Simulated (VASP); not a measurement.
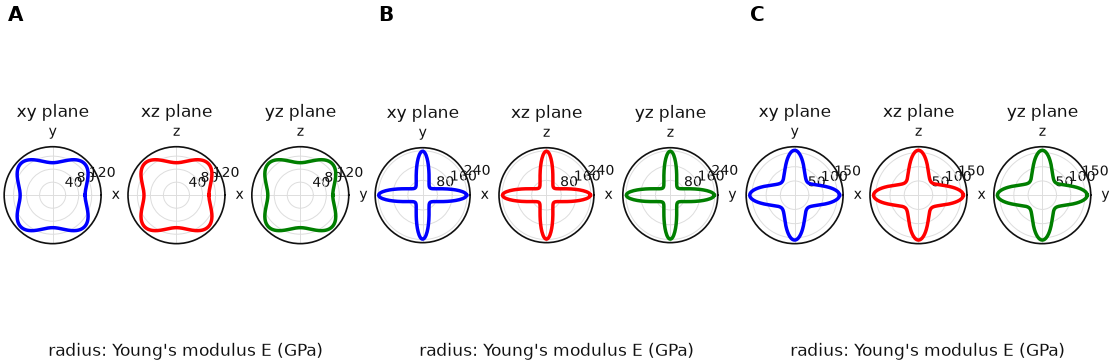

Each panel shows the Young's modulus as a function of direction in the xy, xz and yz planes for one of these solids: BeSe, F-43m (No. 216), 16.9 Å³/atom; SnS, Fm-3m (No. 225), 23.5 Å³/atom; YS, Fm-3m (No. 225), 20.1 Å³/atom.

How it was computed, with VASP 6.6.1: plane-wave DFT, no spin polarisation; elastic constants in Voigt order on the axes of the given cell. Level: PBEsol.

> Which panel belongs to which solid?

A is BeSe (E along x, y, z: 99.8, 99.8, 99.8 GPa); B is YS (E along x, y, z: 238, 238, 238 GPa); C is SnS (E along x, y, z: 158, 158, 158 GPa).

Time and hardware: 3 timed runs behind this (inputs of 2 atoms) needed 7.3 to 8.2 min of wall time each, on one MPI rank of various AMD EPYC and Intel Xeon processors. The hosts were shared, so the times are rough.
